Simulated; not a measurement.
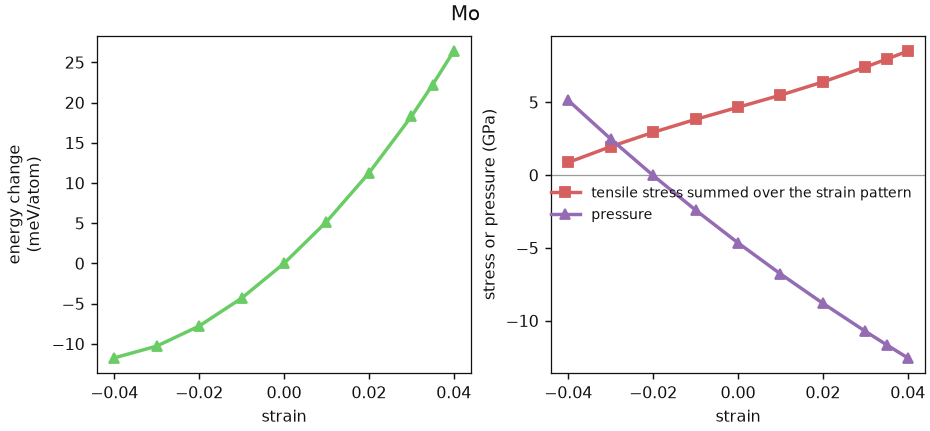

Caption: Energy change, tensile stress summed over the strain pattern and pressure against strain for Mo, space group Fm-3m (No. 225).

The energy falls towards negative values, so the start isn't a stationary minimum along this path. The energy change rises from −11.75 meV/atom at strain −0.040 to 26.40 meV/atom at 0.040. The tensile stress summed over the strain pattern rises from 0.868 GPa at strain −0.040 to 8.512 GPa at 0.040. The pressure falls from 5.1 GPa at strain −0.040 to −12.6 GPa at 0.040, and changes sign near −0.020. The slope of stress against strain at the start, which at zero pressure is the clamped-ion constant C33, is 83.8 GPa.

How it was computed, with an electronic-structure code: homogeneous strain of a crystal along one Voigt pattern with engineering shear, fractional coordinates fixed, by plane-wave density functional theory with PAW datasets, free energies less that of the undisturbed cell, pressure positive in compression; scalar-relativistic. Level: PBE, no spin polarisation.

- wave cutoff: 420 eV
- k mesh: 20×20×20
- occupations: Gaussian
- smearing width: 0.15 eV
- k shift: (0, 0, 0) (mesh steps)
- start: as given
- strain pattern: (0, 0, 1, 0, 0, 0) (xx yy zz yz xz xy with engineering shear)

Starting cell:
```xyz
1
Lattice="0.0000 2.0150 2.0150 2.0150 0.0000 2.0150 2.0150 2.0150 0.0000" Properties=species:S:1:pos:R:3 pbc="T T T"
Mo    0.0000    0.0000    0.0000
```

Note: reference crystal is not relaxed.

Timing: 10 of the runs behind this (PBE single point) needed 1.1 to 2.7 s of wall time each (median 2.6 s), on one thread (processor not recorded). Launch command: `dft run input.yaml --threads 1 --pin off --max-ram 1228MiB --backend cpu --events-out ev --progress --plain --runs-dir out`. The program was a development build.
